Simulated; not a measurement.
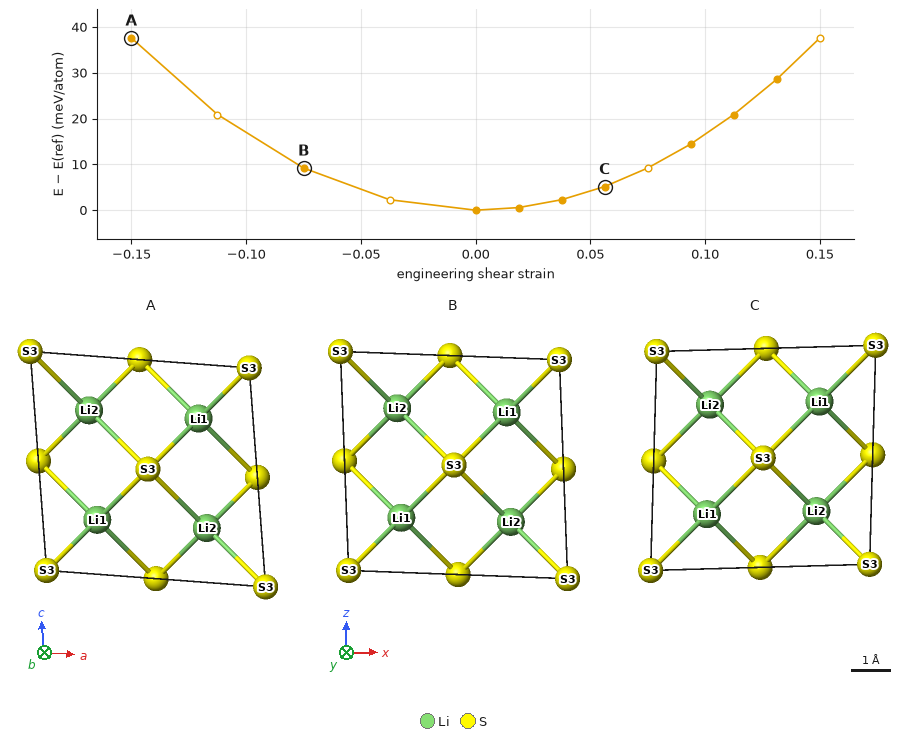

A scan of crystalline Li₂S (Fm-3m): the cell is strained in shear in the xz plane, with the atoms kept at their fractional coordinates. x, y and z are the Cartesian axes of the input. The lettered frames are marked on the plot. Hollow markers are points alike by symmetry, not computed again. A ball-and-stick model of the conventional cell (4 times the calculation's cell), seen along the b axis. Lengths and directions refer to the drawn axes.

The calculation used DFT PBEsol, scalar-relativistic, plane waves, PAW. Settings: plane-wave cutoff 420 eV; k-point mesh 8 × 8 × 8; occupations gaussian; smearing width 0.05 eV; no spin polarisation. Energies (free energies at the smearing named) are counted from the cell as listed in its source, which wasn't relaxed.

Question: What does the scan show?

Answer: The lowest computed point lies at the strain 0.00 (0.0 meV/atom). The unrelaxed reference is under a pressure of −1.1 GPa. The distortion takes the space group from Fm-3m to Immm. At the strain −0.15 the cell of the drawing goes a 5.708 → 5.724 Å, c 5.708 → 5.724 Å, β 90.0° → 98.6°.

The computed points:

```
engineering shear strain  E − E(ref) (meV/atom)
                 −0.1500                   37.6
                 −0.1125                   20.9
                 −0.0750                    9.2
                 −0.0375                    2.3
                  0.0000                    0.0
                  0.0187                    0.6
                  0.0375                    2.3
                  0.0562                    5.2
                  0.0750                    9.2
                  0.0937                   14.4
                  0.1125                   20.9
                  0.1312                   28.6
                  0.1500                   37.6
```

Points that are alike by symmetry were computed once.

Run times: 9 of the runs behind this (PBEsol single point; inputs of 3 atoms) needed 0.62 to 1.4 s of wall time each (median 1.3 s), on one thread (processor not recorded). The program was a development build.
